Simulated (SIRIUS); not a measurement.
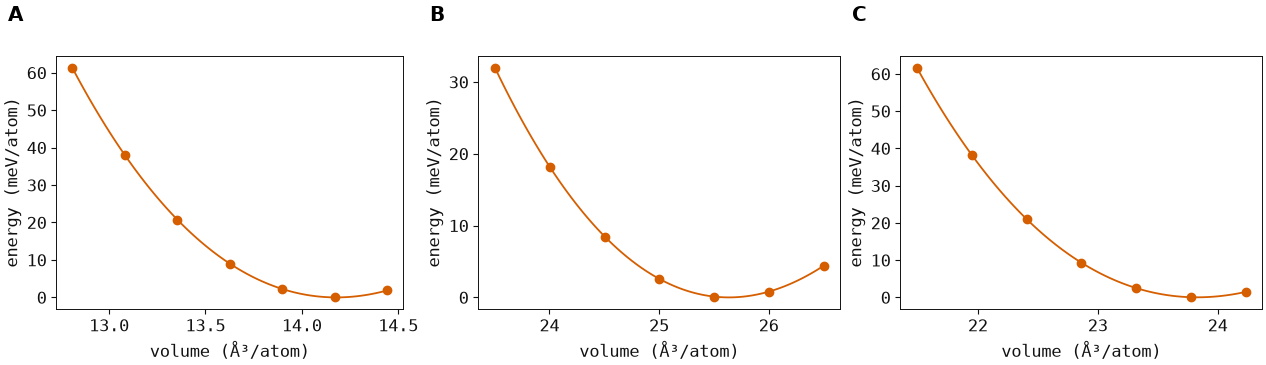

Each panel shows the energy against volume for one of these solids: BAs, F-43m (No. 216); LuAs, Fm-3m (No. 225); Sc, P6_3/mmc (No. 194).

Method: all-electron LAPW DFT, no spin polarisation; energies at scaled volumes of the given cell, shape and fractions fixed, counted from the fit's minimum, third-order Birch-Murnaghan fit (SIRIUS 7.12.0). Level: RPBE.

Which panel belongs to which solid?

A is BAs (energy from 0.01 meV/atom to 61.33 meV/atom, V0 14.18 Å³/atom, B0 126 GPa); B is Sc (energy from 0.11 meV/atom to 31.98 meV/atom, V0 25.64 Å³/atom, B0 50.8 GPa); C is LuAs (energy from −0.01 meV/atom to 61.68 meV/atom, V0 23.83 Å³/atom, B0 70 GPa).

For Sc, limits of the calculation: the atomic fractions, and in a volume scan the shape, are frozen while scaling, which makes layered, chain and framework solids too stiff.

Cost: 3 timed runs behind this (RPBE equation of state; inputs of 2 atoms) took 5.2 to 8.4 min of wall time each, on one thread of Arm Neoverse V1 or Arm Neoverse V2. The hosts were shared, so the times are rough.
